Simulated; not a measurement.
# Calculations on PbS

## 1. Relaxation

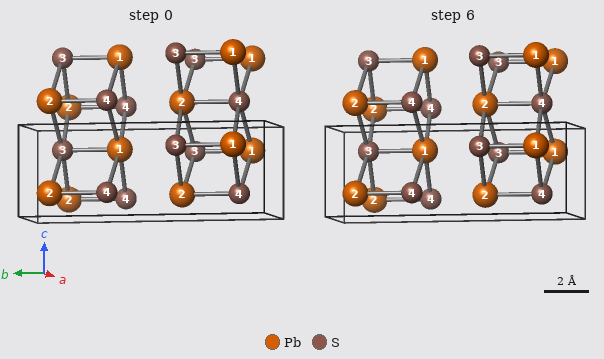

The structure of crystalline PbS (set up in Cmcm) before (left) and after (right) a relaxation, at one scale.

A ball-and-stick model of the conventional cell (2 times the calculation's cell), repeated 1 × 1 × 2 with one cell outlined, seen from a free direction. Lengths and directions refer to the drawn axes.

Case: relaxed again under DFT LDA, scalar-relativistic, plane waves, PAW.

Method: DFT LDA, scalar-relativistic, plane waves, PAW.

Input file:
```yaml
crystal:
  lattice:
    - [2.0554605751, -5.8171216217, 0.0]
    - [2.0554605751, 5.8171216217, 0.0]
    - [0.0, 0.0, 4.2684057435]
  atoms:
    - { symbol: Pb, position: [0.8730525374, 0.1269474626, 0.75] }
    - { symbol: Pb, position: [0.1269474626, 0.8730525374, 0.25] }
    - { symbol: S, position: [0.640589753, 0.359410247, 0.75] }
    - { symbol: S, position: [0.359410247, 0.640589753, 0.25] }
basis:
  ecutwfc: 420
kpoints:
  mp_grid: { grid: [8, 8, 6] }
hamiltonian:
  xc: lda
scf:
  occupations: { method: gaussian, width: 0.02 }
output:
  forces: true
  stress: true
  eigenvalues: true
relax:
  adjacent_minimum: "off"
  f_tol: 0.005
  max_steps: 50
  cell: { stress_tol: 0.05 }
```

Run as
```bash
dft run input.yaml --threads 1 --pin off --max-ram 2560MiB --backend cpu --events-out ev --progress --plain --runs-dir out
```

What changed between the two?

Over 5 accepted moves (6 points after the start) the energy falls by 10.1 meV per atom. The largest force component goes from 0.15 to 0.00033 eV/Å. The pressure goes from −2.65 to 0.00 GPa. At 1 point the geometry stayed and the basis and grid were re-selected for the new cell (energy shift of 0.1 meV per atom at most each time). The largest moves relative to the cell, 0.018 Å, are those of Pb1 and Pb2. Pb2 goes along +b. Largest moves by element: Pb 0.018 Å, S 0.002 Å. The drawn cell changes as follows: a 4.111 → 4.058 Å (−1.3 %), b 11.634 → 11.409 Å (−1.9 %), c 4.268 → 4.193 Å (−1.8 %); the volume changes by −4.9 %. Some distances before and after: Pb1–S4 2.967 → 2.923 Å, Pb1–S3 2.705 → 2.672 Å. The space group stays Cmcm (No. 63). Cost: 76 s on 1 thread of Arm Neoverse V2, with other jobs on the host, peak memory 0.45 GiB.

## 2. Relaxation

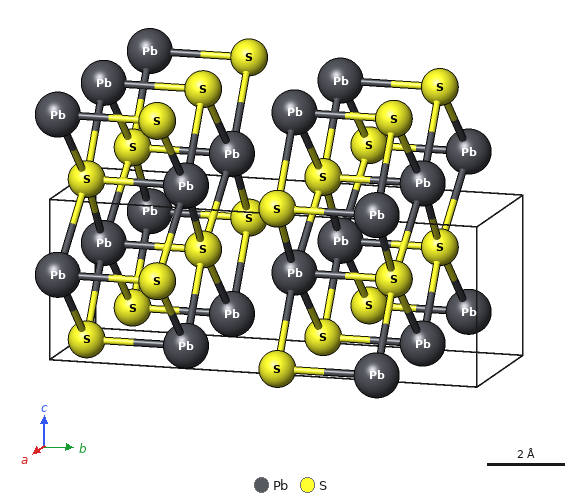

Solid PbS (set up in Cmcm), before the relaxation. Style: ball-and-stick. Shown: the conventional cell (2 times the calculation's cell), repeated 2 × 1 × 2 with one cell outlined, slightly off an axis. Lengths and directions refer to the drawn axes.

Case: relaxed again under DFT PBE, scalar-relativistic, plane waves, PAW.

Computed with an electronic-structure code, DFT PBE, scalar-relativistic, plane waves, PAW.

The input:
```yaml
crystal:
  lattice:
    - [2.0554605751, -5.8171216217, 0.0]
    - [2.0554605751, 5.8171216217, 0.0]
    - [0.0, 0.0, 4.2684057435]
  atoms:
    - { symbol: Pb, position: [0.8730525374, 0.1269474626, 0.75] }
    - { symbol: Pb, position: [0.1269474626, 0.8730525374, 0.25] }
    - { symbol: S, position: [0.640589753, 0.359410247, 0.75] }
    - { symbol: S, position: [0.359410247, 0.640589753, 0.25] }
basis:
  ecutwfc: 420
kpoints:
  mp_grid: { grid: [8, 8, 6] }
hamiltonian:
  xc: pbe
scf:
  occupations: { method: gaussian, width: 0.02 }
output:
  forces: true
  stress: true
  eigenvalues: true
relax:
  adjacent_minimum: "off"
  f_tol: 0.005
  max_steps: 50
  cell: { stress_tol: 0.05 }
```

Command:
```bash
dft run input.yaml --threads 1 --pin off --max-ram 2560MiB --backend cpu --events-out ev --progress --plain --runs-dir out
```

Where does the relaxation end?

Answer. After 5 accepted moves (6 points after the start) the energy has fallen by 49.2 meV per cell of the calculation. Largest force component: 0.0076 eV/Å at the start, 0.0015 eV/Å at the end. Pressure: 2.26 GPa at the start and 0.00 GPa at the end. At 1 point the geometry stayed and the basis and grid were re-selected for the new cell (energy shift of 0.8 meV per cell of the calculation at most each time). The largest moves relative to the cell, 0.078 Å, are those of Pb1 and Pb2. Pb1 goes along +b. By element the largest moves are Pb 0.078 Å, S 0.060 Å. The volume changes by +8.0 %, with a 4.111 → 4.193 Å (+2.0 %), b 11.634 → 12.241 Å (+5.2 %), c 4.268 → 4.295 Å (+0.6 %). Near-neighbour distances that change, for instance: Pb1–S4 2.967 → 3.005 Å. The space group stays Cmcm (No. 63). Cost: 77 s on 1 thread of Arm Neoverse V2 (shared host), peak memory 0.48 GiB.

Step by step:

```
step  E − E(0), meV/atom  largest force component, eV/Å  pressure, GPa  volume, Å³/atom                      note
   0                0.00                         0.0076           2.26           25.518                          
   1              -10.19                         0.0164          -0.75           27.973                          
   2              -11.99                         0.0190          -0.04           27.575                          
   3              -12.04                         0.0178          -0.02           27.522                          
   4              -12.06                         0.0156          -0.03           27.561                          
   5              -12.08                         0.0015           0.00           27.555                          
   6              -12.29                         0.0015           0.00           27.555  same geometry, new basis
```

The end point in the same view:

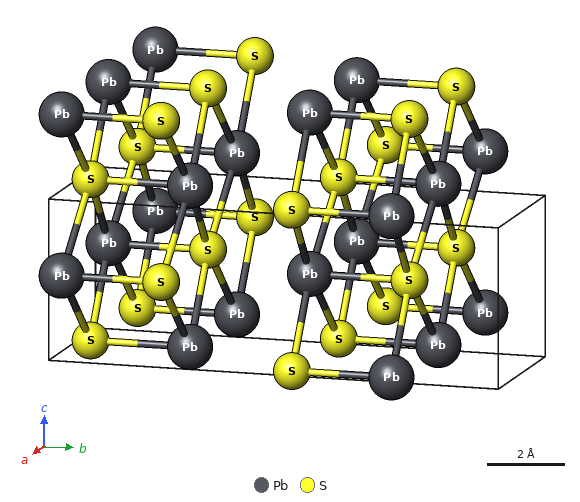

## 3. A change

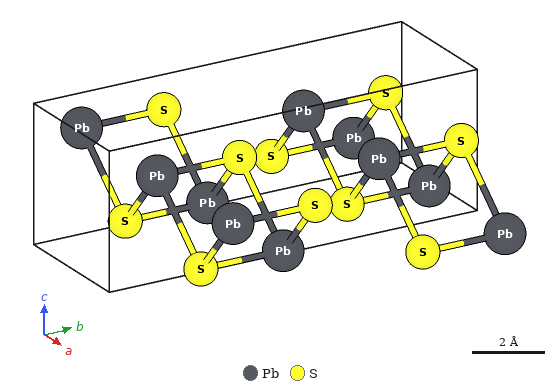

Reference structure: crystalline PbS (set up in Cmcm). A ball-and-stick model of the conventional cell (2 times the calculation's cell), repeated 2 × 1 × 1 with one cell outlined, seen from a free direction. Lengths and directions refer to the drawn axes.

All numbers below come from DFT r2SCAN, scalar-relativistic, plane waves, PAW. (plane-wave cutoff 500 eV; k-point mesh 8 × 8 × 6; occupations gaussian; smearing width 0.02 eV; no spin polarisation)

The variant: The volume is changed by −3.0 %. The cell's shape and the atoms are relaxed at that volume.

Input
```yaml
crystal:
  lattice:
    - [2.0613174058, -5.9419417355, 0.0]
    - [2.0613174058, 5.9419417355, 0.0]
    - [0.0, 0.0, 4.2288149941]
  atoms:
    - { symbol: Pb, position: [0.8695483023, 0.1304516977, 0.75] }
    - { symbol: Pb, position: [0.1304516977, 0.8695483023, 0.25] }
    - { symbol: S, position: [0.6462064815, 0.3537935185, 0.75] }
    - { symbol: S, position: [0.3537935185, 0.6462064815, 0.25] }
basis:
  ecutwfc: 500
kpoints:
  mp_grid: { grid: [8, 8, 6] }
hamiltonian:
  xc: r2scan
scf:
  occupations: { method: gaussian, width: 0.02 }
output:
  forces: true
  stress: true
  eigenvalues: true
relax:
  adjacent_minimum: "off"
  f_tol: 0.01
  max_steps: 30
  cell: { stress_tol: 0.1, fix: [volume] }
```

Launched with:
```bash
dft run input.yaml --threads 1 --pin off --max-ram 2560MiB --backend cpu --events-out ev --progress --plain --runs-dir out
```

Q: What is the effect?

A: The drawn cell changes as follows: a 4.165 → 4.130 Å (−0.8 %), b 12.005 → 11.781 Å (−1.9 %), c 4.272 → 4.258 Å (−0.3 %); the volume changes by −3.0 %. The largest moves relative to the cell, 0.027 Å, are those of Pb1 and Pb2. Pb2 goes along +b. By element the largest moves are Pb 0.027 Å, S 0.022 Å. Some distances before and after: Pb–S 2.989 → 2.972 Å. The space group stays Cmcm (No. 63). The energy rises by 2.3 meV per atom. The pressure goes from 0.0 to 1.0 GPa.

The changed structure in the same view:

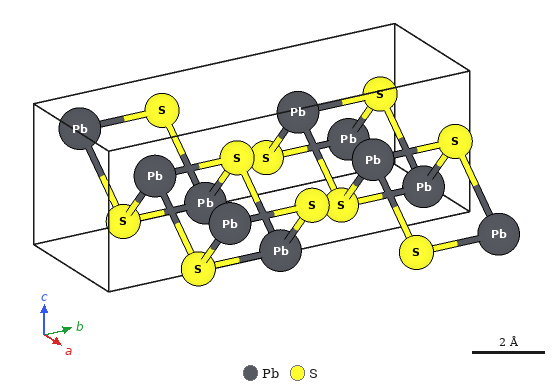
